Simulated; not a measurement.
Geometry relaxation of Ti6O (part 3 of 3)

Continued. System: Ti6O (slab, 7 atoms in the cell). Method: DFT PBEsol, scalar-relativistic, plane waves, PAW, no spin polarisation; cutoff 420 eV, 10×7×1 k-mesh, Gaussian smearing of 0.1 eV. The structure derives from an entry of the Crystallography Open Database. The input holds or restrains some coordinates. It belongs to a series of runs on one base structure; here: O put at a top Ti site.

Geometry of the input (Å; fractional positions):
```
2.8679  0.0000  0.0000
0.0000  4.0558  0.0000
0.0000  0.0000  26.1698
Ti 0.5000  0.5000  0.3248
Ti 0.0000  0.0000  0.3796
Ti 0.5000  0.5000  0.4344
Ti 0.0000  0.0000  0.4894
Ti 0.5000  0.5000  0.5435
Ti 0.0000  0.0000  0.5939
O  0.0000  0.0000  0.6802
```

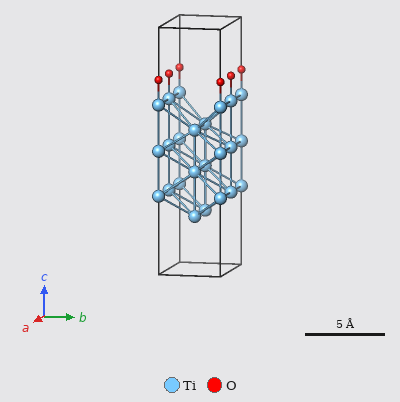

The geometry at step 4 of the log (ball-and-stick view of the 2 × 1 repeat of the cell, with the vacuum cut short, seen slightly off an axis).

Output, continued:
```
SCF iter   1: F=—  HF=-15400.974502 eV  |F-HF|=—  |Δ(HF+E_count)|=         —  Δρ=3.14e-5  dr2=4.61e-6  ethr=5.90e-9  p=-0.306 e·Å  D=-1.82e-1 V/Å  ΔV_dip=4.76 eV  dr2_dipole=4.97e-7  V_vac-E_F(+/−)=8.07/3.32 eV  ⟨swp⟩=1.0  Hψ=2832  notcnv=0
efield: sawtooth ramp at fractional position 0.9825 (handed on by an earlier solve), width 0.0400; the density the first Hamiltonian is built on has a dipole p = -0.306 e·Å; the dipole correction subtracts the counter field D = -1.82e-1 V/Å, which shifts the + side's vacuum level by +4.76 eV against the − side's; the planar-averaged density in the ramp window peaks in size at 4.6e-6 e/Å³
preconditioner: auto → LDOS  [metal: Δε(μ)=0.008 eV  Ē_g=3.442 eV  σ=0.100 eV  W_gap=0.04  n_scr=44 (ndim 8)  ℏωp=11.7 eV  f_vac=0.562  D(μ)=9.55/eV (n_scr^D=62)  β→1.0]
SCF iter   2: F=—  HF=-15400.974347 eV  |F-HF|=—  |Δ(HF+E_count)|=   1.55e-4  Δρ=1.79e-5  dr2=1.02e-6  ethr=5.90e-9  p=-0.306 e·Å  D=-1.82e-1 V/Å  ΔV_dip=4.76 eV  dr2_dipole=3.59e-8  V_vac-E_F(+/−)=8.07/3.32 eV  ⟨swp⟩=2.0  Hψ=1453  notcnv=0
SCF iter   3: F=—  HF=-15400.974347 eV  |F-HF|=—  |Δ(HF+E_count)|=   2.44e-7  Δρ=1.30e-5  dr2=6.87e-7  ethr=1.31e-9  p=-0.306 e·Å  D=-1.82e-1 V/Å  ΔV_dip=4.76 eV  dr2_dipole=7.44e-8  V_vac-E_F(+/−)=8.07/3.32 eV  ⟨swp⟩=2.3  Hψ=1473  notcnv=0
SCF iter   4: F=—  HF=-15400.974347 eV  |F-HF|=—  |Δ(HF+E_count)|=   9.76e-8  Δρ=4.79e-6  dr2=1.12e-7  ethr=8.81e-10  p=-0.306 e·Å  D=-1.82e-1 V/Å  ΔV_dip=4.76 eV  dr2_dipole=7.65e-11  V_vac-E_F(+/−)=8.07/3.32 eV  ⟨swp⟩=2.0  Hψ=1370  notcnv=0
SCF iter   5: F=-15400.974347 eV  HF=-15400.974347 eV  |F-HF|=7.75e-9  |Δ(HF+E_count)|=   2.01e-8  Δρ=6.82e-7  dr2=1.51e-9  ethr=1.28e-10  p=-0.306 e·Å  D=-1.82e-1 V/Å  ΔV_dip=4.76 eV  dr2_dipole=4.66e-11  V_vac-E_F(+/−)=8.07/3.32 eV  ⟨swp⟩=12.2  Hψ=8312  notcnv=0
SCF 7 converged in 5 iterations: F = -15400.974347 eV  dr2 = 1.51e-9
relax step   7: F+E_penalty+E_count = -15400.97434705 eV  Δ(F+E_penalty+E_count) = -3.742e-6 eV  max|allowed force component| = 2.314e-2 eV/Å  Δτ_max = 0.0000 Å  (5 SCF iters, accepted)
WARN: The output density's exchange-correlation potential varies sharply where the density is thin. Do not read a vacuum level from v_tot or v_xc, or from such a field of the output density. On a cell that repeats whose density bears no net charge and no dipole along the vacuum's axis use v_es (v_loc + v_h of the components); under efield.dipole_correction with no amplitude use v_es + v_field, which holds any external_charges[].barrier, or the levels of the report's work_function block, which leave it out; under a non-zero efield.amplitude the vacuum is tilted and has no level; on a cell that repeats and bears such a dipole with no correction it is tilted too, and efield.dipole_correction with no amplitude gives each side of its ramp a level where efield: is served; in a cell that repeats whose density bears a net charge (total_charge, or a fill off its count) it is curved and has none; of a slab under crystal.periodic whose density bears no net charge use v_es, which has a level on each side, short of where the two are joined; of another it falls or rises all the way out and has none; of a slab beside external_charges read slab_vacuum_level instead, which it has where they leave it neutral. The grid or the basis barely resolves most such structure, and the values can differ between equally converged runs; as a rule a tighter scf.convergence.dr2_threshold does not remove it. Where the density itself ripples (under the LDA too) a higher basis.ecutwfc lessens it. The files hold the spikes' plane waves up to the density's cutoff. Files: v_tot_of_output_density and the like, and their columns of v_z.tsv (output.write_potential); v_xc_of_output_density and the like, and their columns of v_comp_z.tsv (output.write_potential_components). Measured: with its Gaussian average of σ = 0.25 Å subtracted twice, the exchange-correlation potential is over 0.1 eV at 128 of the grid points where the equally averaged density (valence and model cores) is under 1e-3 e/Å³, and 0.314 eV at the most among them, at an averaged density of 7.9e-4 e/Å³. The input density's (outcome.potential() and, of a run that writes arrays, v_tot and v_xc) is over 0.1 eV, so measured, at 131 points of its own thin density, 0.315 eV at the most. See output.write_potential in the manual, Limitations
SCF converged after 5 iterations
Free energy (F): -15400.974347 eV
Harris-Foulkes:  -15400.974347 eV  (|F-HF|=7.75e-9)
Internal energy: -15400.926594 eV  (E = F + TS)
E sigma→0 (E₀):  -15400.950471 eV
Entropy (-TS):   -0.047753 eV (-6.822 meV/atom)
Fermi energy:    0.988965 eV
Dipole field:    D = -0.181753 V/Å  (p = -0.305750 e·Å, saw-weighted, corrected)
Work function:   Φ+ = 8.0734 eV   Φ− = 3.3169 eV
Levels:          The Fermi level and band energies are counted from a zero that moves with the ramp; work functions are not
--- Per-component energies (eV) ---
  E_band       = -1856.533323
  E_kinetic    = 1807.832584
  E_local      = -87774.472424  (includes V_loc(G=0)·N_el)
  E_nonlocal   = 107.947968
  E_hartree    = 42944.755457
  E_xc         = -649.032922
  E_vxc        = -817.045676  (∫ρ·V_xc dr)
  E_paw        = -6288.721431  (= ΣΔE_a)
  E_vpaw       = -1061.341102  (= ΣTr[D̂ρ^β])
  E_aug_tail   = 0.002972  (compensation charges beyond the density's cutoff)
  E_efield     = 0.027786  (sawtooth field / dipole correction)
  E_vefield    = -8.968754  (∫n·V_field dr)
  E_ewald      = 34449.861823
  E_core_change = 0.871594  (= ΣΔE_core)
  E_smearing   = -0.047753  (= −TS)
  E_closure    = 0.000000  (closes the sum)
  Σ components = -15400.974347   (vs F -15400.974347, Δ=0.00e0)
--- Forces (eV/Å), atoms counted from 1 ---
  atom   1  Ti    -0.00000000    -0.00000000     0.60748122
  atom   2  Ti     0.00000000    -0.00000000    -0.36515339
  atom   3  Ti     0.00000000    -0.00000000    -0.23005337
  atom   4  Ti    -0.00000000     0.00000000    -0.01324146
  atom   5  Ti     0.00000000    -0.00000000     0.00964020
  atom   6  Ti     0.00000000    -0.00000000     0.01449970
  atom   7  O      0.00000000     0.00000000    -0.02314281
  max |Σ_I F_I| component: 3.01e-5 eV/Å
--- Band table (eV; the first three rows and the last of 24) ---
  k-point 0: bands = ["-55.7181", "-55.3747", "-55.2957", "-55.2367", "-55.2032", "-55.1596", "-32.2194", "-32.1604", "-31.9849", "-31.9491", "-31.8147", "-31.7762", "-31.7720", "-31.7293", "-31.6312", "-31.6243", "-31.5484", "-31.4748", "-31.4748", "-31.4328", "-31.4145", "-31.3587", "-31.3354", "-31.2829", "-15.1587", "-4.7020", "-3.4914", "-1.9796", "-1.7968", "-1.7146", "-1.3701", "-0.6486", "-0.6091", "-0.5728", "-0.5400", "0.2438", "0.5776", "0.7253", "1.0757", "1.1725", "1.3366", "1.4101", "1.7277", "2.0066", "2.1017", "2.1747", "2.4765"]
  k-point 1: bands = ["-55.7170", "-55.3669", "-55.2921", "-55.2417", "-55.2039", "-55.1662", "-32.2349", "-32.1481", "-32.0066", "-31.9467", "-31.8283", "-31.8089", "-31.7735", "-31.6741", "-31.6420", "-31.5819", "-31.5376", "-31.4981", "-31.4710", "-31.4317", "-31.3971", "-31.3659", "-31.3529", "-31.2942", "-15.1551", "-4.4852", "-3.3180", "-1.9219", "-1.8394", "-1.7221", "-1.3218", "-0.7700", "-0.6086", "-0.5500", "-0.4710", "0.2315", "0.6296", "0.8089", "1.1113", "1.2053", "1.3952", "1.5836", "1.8441", "2.0535", "2.0871", "2.1162", "2.2662"]
  k-point 2: bands = ["-55.7144", "-55.3454", "-55.2826", "-55.2567", "-55.2054", "-55.1827", "-32.2585", "-32.1420", "-32.0214", "-31.9736", "-31.8661", "-31.7847", "-31.7676", "-31.6720", "-31.6033", "-31.5398", "-31.5077", "-31.5039", "-31.4617", "-31.4261", "-31.4002", "-31.3865", "-31.3754", "-31.3242", "-15.1470", "-3.8682", "-2.8382", "-1.9795", "-1.8131", "-1.6646", "-1.3484", "-1.0523", "-0.7204", "-0.6077", "-0.2002", "0.3629", "0.7468", "1.0197", "1.1532", "1.3754", "1.5419", "1.7524", "1.8786", "2.0112", "2.0735", "2.1692", "2.1783"]
  k-point 23: bands = ["-55.6638", "-55.2566", "-55.2425", "-55.2188", "-55.1602", "-55.1501", "-32.2153", "-32.1746", "-32.1372", "-32.0316", "-32.0135", "-31.9007", "-31.8690", "-31.8552", "-31.8064", "-31.7220", "-31.6953", "-31.5910", "-31.5458", "-31.5458", "-31.5212", "-31.4448", "-31.4326", "-31.4168", "-14.8239", "-2.6636", "-1.7267", "-1.5628", "-1.2450", "-1.0352", "-0.5680", "-0.3887", "-0.1941", "-0.1256", "0.2397", "0.3358", "0.4815", "0.6537", "0.9533", "1.1109", "1.3174", "1.4672", "1.6009", "1.6171", "1.8872", "2.2130", "2.5259"]
--- Relaxed structure (7 steps of the walk, 7 accepted, 0 SCFs on fresh bases) ---
  F+E_penalty+E_count = -15400.97434705 eV   max|allowed force component| = 2.314e-2 eV/Å
  atoms:
    - { symbol: Ti, position: [0.5, 0.5000000000000001, 0.3248020695] }
    - { symbol: Ti, position: [0.0, 0.0, 0.3795964385000001] }
    - { symbol: Ti, position: [0.5, 0.5000000000000001, 0.4343908074000001] }
    - { symbol: Ti, position: [1.4242764550594843e-33, -4.629819296332875e-34, 0.4915338402462213] }
    - { symbol: Ti, position: [0.5, 0.5000000000000001, 0.5395543845644865] }
    - { symbol: Ti, position: [-1.3765207632566335e-32, 2.656210429626874e-33, 0.6052816152767526] }
    - { symbol: O, position: [-5.040391279929953e-33, 1.1632977450701774e-33, 0.666272236870667] }
```

Trajectory as extended XYZ (Å, eV, eV/Å), 7 frames, from step=1 to step=7:
```
7
Lattice="2.8679 0.0000 0.0000 0.0000 4.0558 0.0000 0.0000 0.0000 26.1698" Properties=species:S:1:pos:R:3:forces:R:3 step=1 energy=-15397.75795
Ti    1.4340    2.0279    8.5000    0.0000   0.0000   0.6339
Ti    0.0000    0.0000    9.9340    0.0000   0.0000  -0.2926
Ti    1.4340    2.0279   11.3679    0.0000   0.0000  -0.3071
Ti    0.0000    0.0000   12.8079    0.0000   0.0000  -0.0364
Ti    1.4340    2.0279   14.2241    0.0000   0.0000  -0.5805
Ti    0.0000    0.0000   15.5419    0.0000   0.0000   5.0542
O     0.0000    0.0000   17.8019    0.0000   0.0000  -4.4718
7
Lattice="2.8679 0.0000 0.0000 0.0000 4.0558 0.0000 0.0000 0.0000 26.1698" Properties=species:S:1:pos:R:3:forces:R:3 step=2 energy=-15399.82630
Ti    1.4340    2.0279    8.5000    0.0000   0.0000   0.6048
Ti    0.0000    0.0000    9.9340    0.0000   0.0000  -0.2852
Ti    1.4340    2.0279   11.3679    0.0000   0.0000  -0.1736
Ti    0.0000    0.0000   12.8276    0.0000   0.0000   0.1513
Ti    1.4340    2.0279   14.2022    0.0000   0.0000  -0.4071
Ti    0.0000    0.0000   15.7331    0.0000   0.0000   5.7261
O     0.0000    0.0000   17.6074    0.0000   0.0000  -5.6165
7
Lattice="2.8679 0.0000 0.0000 0.0000 4.0558 0.0000 0.0000 0.0000 26.1698" Properties=species:S:1:pos:R:3:forces:R:3 step=3 energy=-15400.62609
Ti    1.4340    2.0279    8.5000    0.0000   0.0000   0.5893
Ti    0.0000    0.0000    9.9340    0.0000   0.0000  -0.2856
Ti    1.4340    2.0279   11.3679    0.0000   0.0000  -0.1317
Ti    0.0000    0.0000   12.8329    0.0000   0.0000   0.1542
Ti    1.4340    2.0279   14.1882    0.0000   0.0000  -0.3402
Ti    0.0000    0.0000   15.9281    0.0000   0.0000  -6.8102
O     0.0000    0.0000   17.4170    0.0000   0.0000   6.8266
7
Lattice="2.8679 0.0000 0.0000 0.0000 4.0558 0.0000 0.0000 0.0000 26.1698" Properties=species:S:1:pos:R:3:forces:R:3 step=4 energy=-15400.95208
Ti    1.4340    2.0279    8.5000    0.0000   0.0000   0.5812
Ti    0.0000    0.0000    9.9340    0.0000   0.0000  -0.4207
Ti    1.4340    2.0279   11.3679    0.0000   0.0000  -0.4124
Ti    0.0000    0.0000   12.8300    0.0000   0.0000   0.0005
Ti    1.4340    2.0279   14.0564    0.0000   0.0000   0.3462
Ti    0.0000    0.0000   15.8117    0.0000   0.0000   0.9987
O     0.0000    0.0000   17.4302    0.0000   0.0000  -1.0930
7
Lattice="2.8679 0.0000 0.0000 0.0000 4.0558 0.0000 0.0000 0.0000 26.1698" Properties=species:S:1:pos:R:3:forces:R:3 step=5 energy=-15400.97069
Ti    1.4340    2.0279    8.5000    0.0000   0.0000   0.6049
Ti    0.0000    0.0000    9.9340    0.0000   0.0000  -0.3635
Ti    1.4340    2.0279   11.3679    0.0000   0.0000  -0.2362
Ti    0.0000    0.0000   12.8549    0.0000   0.0000   0.0093
Ti    1.4340    2.0279   14.1277    0.0000   0.0000  -0.1407
Ti    0.0000    0.0000   15.7930    0.0000   0.0000   0.2793
O     0.0000    0.0000   17.3928    0.0000   0.0000  -0.1521
7
Lattice="2.8679 0.0000 0.0000 0.0000 4.0558 0.0000 0.0000 0.0000 26.1698" Properties=species:S:1:pos:R:3:forces:R:3 step=6 energy=-15400.97434
Ti    1.4340    2.0279    8.5000    0.0000   0.0000   0.6075
Ti    0.0000    0.0000    9.9340    0.0000   0.0000  -0.3650
Ti    1.4340    2.0279   11.3679    0.0000   0.0000  -0.2297
Ti    0.0000    0.0000   12.8633    0.0000   0.0000  -0.0130
Ti    1.4340    2.0279   14.1200    0.0000   0.0000   0.0087
Ti    0.0000    0.0000   15.8401    0.0000   0.0000   0.0130
O     0.0000    0.0000   17.4362    0.0000   0.0000  -0.0224
7
Lattice="2.8679 0.0000 0.0000 0.0000 4.0558 0.0000 0.0000 0.0000 26.1698" Properties=species:S:1:pos:R:3:forces:R:3 step=7 energy=-15400.97435
Ti    1.4340    2.0279    8.5000    0.0000   0.0000   0.6075
Ti    0.0000    0.0000    9.9340    0.0000   0.0000  -0.3652
Ti    1.4340    2.0279   11.3679    0.0000   0.0000  -0.2301
Ti    0.0000    0.0000   12.8633    0.0000   0.0000  -0.0132
Ti    1.4340    2.0279   14.1200    0.0000   0.0000   0.0096
Ti    0.0000    0.0000   15.8401    0.0000   0.0000   0.0145
O     0.0000    0.0000   17.4362    0.0000   0.0000  -0.0231
```

Key numbers:

```json
{"quantity": "outcome", "value": "converged under the restraints of the input"}
{"quantity": "electrons treated", "value": "78"}
{"quantity": "free energy", "value": "−15400.9743 eV"}
{"quantity": "work function, top face", "value": "8.07 eV"}
{"quantity": "work function, bottom face", "value": "3.32 eV"}
{"quantity": "Fermi energy", "value": "0.989 eV"}
{"quantity": "gap on the k-point mesh", "value": "none (metallic)"}
{"quantity": "final volume", "value": "304.40 Å³"}
{"quantity": "work function (upper face)", "value": "8.07 eV"}
{"quantity": "largest force (length of the vector) at the end, held atoms and coordinates included", "value": "0.607 eV/Å"}
{"quantity": "hardware", "value": "2 threads of Intel Xeon (Sapphire Rapids), 32 GiB of memory available, shared host"}
{"quantity": "wall time", "value": "2 min (CPU time 3.9 min)"}
{"quantity": "peak memory", "value": "0.71 GiB"}
```

Remarks:

The program warns: the exchange-correlation potential is rough where the density is thin.
